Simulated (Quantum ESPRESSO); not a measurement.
## Run report: NbRh, geometry relaxation

System: NbRh (Pmmm, 2 atoms in the cell).
Method: Kohn-Sham DFT of a periodic cell, PBEsol, GBRV 1.5 PBEsol, no spin polarisation (Quantum ESPRESSO 7.5).

The structure derives from an entry of the Crystallography Open Database.

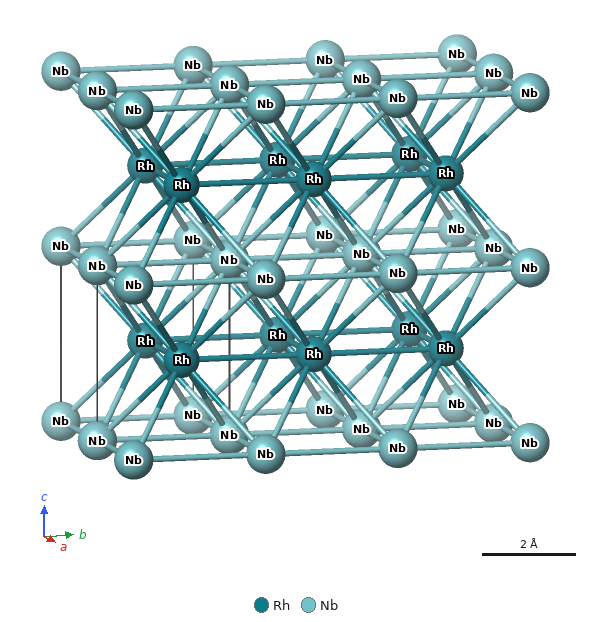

Fig. 1: The starting structure (ball-and-stick view of the cell of the calculation, set on other vectors, repeated 2 × 3 × 2, seen slightly off an axis). An atom can appear more than once, as a periodic image.

**Input**
```
&CONTROL
  calculation = 'relax'
  prefix = 'pwscf'
  outdir = './tmp'
  pseudo_dir = './pseudo'
  tprnfor = .true.
  tstress = .true.
  disk_io = 'low'
  nstep = 40
  forc_conv_thr = 0.0004
  etot_conv_thr = 1d-05
/
&SYSTEM
  ibrav = 0
  nat = 2
  ntyp = 2
  ecutwfc = 45
  ecutrho = 360
  nbnd = 21
  occupations = 'smearing'
  smearing = 'fd'
  degauss = 0.00367493
/
&ELECTRONS
  conv_thr = 4d-10
  electron_maxstep = 120
  mixing_beta = 0.5
/
&IONS
  ion_dynamics = 'bfgs'
/
ATOMIC_SPECIES
Rh   102.9055 rh_pbesol_v1.4.uspp.F.UPF
Nb    92.9064 nb_pbesol_v1.uspp.F.UPF
CELL_PARAMETERS bohr
   5.5854257120    0.0000000000    0.0000000000
   0.0000000000    5.3706016462    0.0000000000
   0.0000000000    0.0000000000    7.1979668087
ATOMIC_POSITIONS bohr
Rh     2.7927128560    2.6853008231    3.5989834043
Nb     0.0000000000    0.0000000000    0.0000000000
K_POINTS automatic
9 9 7 0 0 0
```

Launch command:
```bash
OMP_NUM_THREADS=1 mpirun -n 2 pw.x -nk 2 -in pw.in > pw.out
```

**Output**
```
This program is part of the open-source Quantum ESPRESSO suite
     for quantum simulation of materials; please cite
         "P. Giannozzi et al., J. Phys.:Condens. Matter 21 395502 (2009);
         "P. Giannozzi et al., J. Phys.:Condens. Matter 29 465901 (2017);
         "P. Giannozzi et al., J. Chem. Phys. 152 154105 (2020);
          URL
     in publications or presentations arising from this work. More details at

     Message from routine setup:
     using ibrav=0 with symmetry is DISCOURAGED, use correct ibrav instead

     K-points division:     npool     =       2
     Subspace diagonalization in iterative solution of the eigenvalue problem:
     a serial algorithm will be used

     G-vector sticks info
     --------------------
     sticks:   dense  smooth     PW     G-vecs:    dense   smooth      PW
     Sum         865     429    137                24907     8855    1561

     Using Slab Decomposition

     bravais-lattice index     =            0
     lattice parameter (alat)  =       5.5854  a.u.
     unit-cell volume          =     215.9181 (a.u.)^3
     number of atoms/cell      =            2
     number of atomic types    =            2
     number of electrons       =        28.00
     number of Kohn-Sham states=           21
     kinetic-energy cutoff     =      45.0000  Ry
     charge density cutoff     =     360.0000  Ry
     scf convergence threshold =      4.0E-10
     mixing beta               =       0.5000
     number of iterations used =            8  plain     mixing
     energy convergence thresh.=      1.0E-05
     force convergence thresh. =      4.0E-04
     Exchange-correlation= SLA  PW   PSX  PSC
                           (   1   4  10   8   0   0   0)
     nstep                     =           40

     celldm(1)=   5.585426  celldm(2)=   0.000000  celldm(3)=   0.000000
     celldm(4)=   0.000000  celldm(5)=   0.000000  celldm(6)=   0.000000

     crystal axes: (cart. coord. in units of alat)
               a(1) = (   1.000000   0.000000   0.000000 )
               a(2) = (   0.000000   0.961538   0.000000 )
               a(3) = (   0.000000   0.000000   1.288705 )

     reciprocal axes: (cart. coord. in units 2 pi/alat)
               b(1) = (  1.000000  0.000000  0.000000 )
               b(2) = (  0.000000  1.040000  0.000000 )
               b(3) = (  0.000000  0.000000  0.775973 )

     PseudoPot. # 1 for Rh read from file:
     rh_pbesol_v1.4.uspp.F.UPF
     Pseudo is Ultrasoft + core correction, Zval = 15.0
     Generated by new atomic code, or converted to UPF format
     Using radial grid of  969 points,  7 beta functions with:
                l(1) =   0
                l(2) =   0
                l(3) =   1
                l(4) =   1
                l(5) =   2
                l(6) =   2
                l(7) =   2
     Q(r) pseudized with  8 coefficients,  rinner =    1.200   1.200   1.200
                                                       1.200   1.200

     PseudoPot. # 2 for Nb read from file:
     nb_pbesol_v1.uspp.F.UPF
     Pseudo is Ultrasoft + core correction, Zval = 13.0
     Generated by new atomic code, or converted to UPF format
     Using radial grid of  887 points,  6 beta functions with:
                l(1) =   0
                l(2) =   0
                l(3) =   1
                l(4) =   1
                l(5) =   2
                l(6) =   2
     Q(r) pseudized with  6 coefficients,  rinner =    1.000   1.000   1.000
                                                       1.000   1.000

     atomic species   valence    mass     pseudopotential
     Rh               15.00   102.90550     Rh( 1.00)
     Nb               13.00    92.90640     Nb( 1.00)

      8 Sym. Ops., with inversion, found

   Cartesian axes

     site n.     atom                  positions (alat units)
         1        Rh     tau(   1) = (   0.5000000   0.4807692   0.6443526  )
         2        Nb     tau(   2) = (   0.0000000   0.0000000   0.0000000  )

     number of k points=   100  Fermi-Dirac smearing, width (Ry)=  0.0037

     Number of k-points >= 100: set verbosity='high' to print them.

     Dense  grid:    24907 G-vectors     FFT dimensions: (  36,  36,  45)

     Smooth grid:     8855 G-vectors     FFT dimensions: (  24,  24,  32)

     Initial potential from superposition of free atoms

     starting charge      27.4974, renormalised to      28.0000

     negative rho (up, down):  5.233E-02 0.000E+00
     Starting wfcs are   25 randomized atomic wfcs

     Self-consistent Calculation

     iteration #  1     ecut=    45.00 Ry     beta= 0.50
     Davidson diagonalization with overlap
     ethr =  1.00E-02,  avg # of iterations =  3.9

     negative rho (up, down):  5.438E-02 0.000E+00

     total energy              =    -289.05362323 Ry
     estimated scf accuracy    <       0.49030912 Ry

     iteration #  2     ecut=    45.00 Ry     beta= 0.50
     Davidson diagonalization with overlap
     ethr =  1.75E-03,  avg # of iterations =  2.0

     negative rho (up, down):  5.523E-02 0.000E+00

     total energy              =    -289.14189368 Ry
     estimated scf accuracy    <       0.01319933 Ry

     iteration #  3     ecut=    45.00 Ry     beta= 0.50
     Davidson diagonalization with overlap
     ethr =  4.71E-05,  avg # of iterations =  3.8

     negative rho (up, down):  5.510E-02 0.000E+00

     total energy              =    -289.13897810 Ry
     estimated scf accuracy    <       0.06449950 Ry

     iteration #  4     ecut=    45.00 Ry     beta= 0.50
     Davidson diagonalization with overlap
     ethr =  4.71E-05,  avg # of iterations =  2.0

     negative rho (up, down):  5.534E-02 0.000E+00

     total energy              =    -289.14644939 Ry
     estimated scf accuracy    <       0.00158336 Ry

     iteration #  5     ecut=    45.00 Ry     beta= 0.50
     Davidson diagonalization with overlap
     ethr =  5.65E-06,  avg # of iterations =  1.9

     negative rho (up, down):  5.542E-02 0.000E+00

     total energy              =    -289.14656189 Ry
     estimated scf accuracy    <       0.00005851 Ry

     iteration #  6     ecut=    45.00 Ry     beta= 0.50
     Davidson diagonalization with overlap
     ethr =  2.09E-07,  avg # of iterations =  2.3

     negative rho (up, down):  5.543E-02 0.000E+00

     total energy              =    -289.14656701 Ry
     estimated scf accuracy    <       0.00000093 Ry

     iteration #  7     ecut=    45.00 Ry     beta= 0.50
     Davidson diagonalization with overlap
     ethr =  3.31E-09,  avg # of iterations =  2.4

     negative rho (up, down):  5.543E-02 0.000E+00

     total energy              =    -289.14656732 Ry
     estimated scf accuracy    <       0.00000030 Ry

     iteration #  8     ecut=    45.00 Ry     beta= 0.50
     Davidson diagonalization with overlap
     ethr =  1.09E-09,  avg # of iterations =  1.1

     negative rho (up, down):  5.543E-02 0.000E+00

     total energy              =    -289.14656735 Ry
     estimated scf accuracy    <          5.2E-09 Ry

     iteration #  9     ecut=    45.00 Ry     beta= 0.50
     Davidson diagonalization with overlap
     ethr =  1.86E-11,  avg # of iterations =  3.0

     negative rho (up, down):  5.543E-02 0.000E+00

     End of self-consistent calculation

     Number of k-points >= 100: set verbosity='high' to print the bands.

     the Fermi energy is    19.2868 ev

!    total energy              =    -289.14656735 Ry
     estimated scf accuracy    <          2.4E-10 Ry
     smearing contrib. (-TS)   =      -0.00127132 Ry
     internal energy E=F+TS    =    -289.14529604 Ry

     The total energy is F=E-TS. E is the sum of the following terms:
     one-electron contribution =     -45.18267495 Ry
     hartree contribution      =      42.46004294 Ry
     xc contribution           =     -48.05818967 Ry
     ewald contribution        =    -238.36447435 Ry

     convergence has been achieved in   9 iterations

     negative rho (up, down):  5.543E-02 0.000E+00

     Forces acting on atoms (cartesian axes, Ry/au):

     atom    1 type  1   force =     0.00000000    0.00000000    0.00000000
     atom    2 type  2   force =     0.00000000    0.00000000    0.00000000

     Total force =     0.000000     Total SCF correction =     0.000000

     Computing stress (Cartesian axis) and pressure

     negative rho (up, down):  5.543E-02 0.000E+00
          total   stress  (Ry/bohr**3)                   (kbar)     P=      -92.64
  -0.00097918   0.00000000   0.00000000         -144.04        0.00        0.00
   0.00000000  -0.00049193   0.00000000            0.00      -72.37        0.00
   0.00000000   0.00000000  -0.00041807            0.00        0.00      -61.50

     BFGS Geometry Optimization
     Energy error            =      0.0E+00 Ry
     Gradient error          =      0.0E+00 Ry/Bohr

     bfgs converged in   1 scf cycles and   0 bfgs steps
     (criteria: energy <  1.0E-05 Ry, force <  4.0E-04 Ry/Bohr)

     End of BFGS Geometry Optimization

     Final energy             =    -289.1465673528 Ry
Begin final coordinates

ATOMIC_POSITIONS (bohr)
Rh               2.7927128560        2.6853008231        3.5989834043
Nb               0.0000000000        0.0000000000        0.0000000000
End final coordinates

=------------------------------------------------------------------------------=
   JOB DONE.
=------------------------------------------------------------------------------=
```

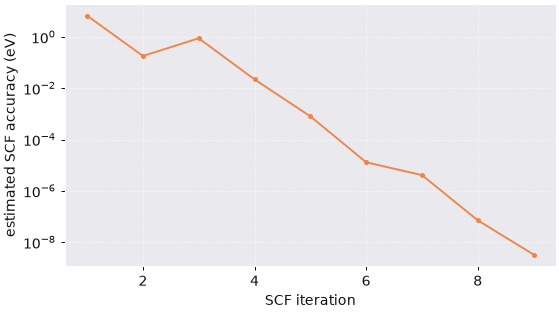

Fig. 2: Convergence of the self-consistent field: estimated SCF accuracy against the iteration. The field takes 9 iterations in all.

**Results in brief**

```tsv
quantity	value
outcome	converged
space group (tolerance 0.01 Å)	Pmmm (47)
electrons treated	28
free energy	−3934.0395 eV
Fermi energy	19.287 eV
gap on the k-point mesh	none (metallic)
pressure	−9.26 GPa
final volume	32.00 Å³
largest force (length of the vector)	under 0.001 eV/Å
hardware	2 threads of Arm Neoverse V2, 24 GiB of memory available, shared host
wall time	14 s (CPU time 28 s)
peak memory	0.26 GiB
```

Notes on the run: negative rho.
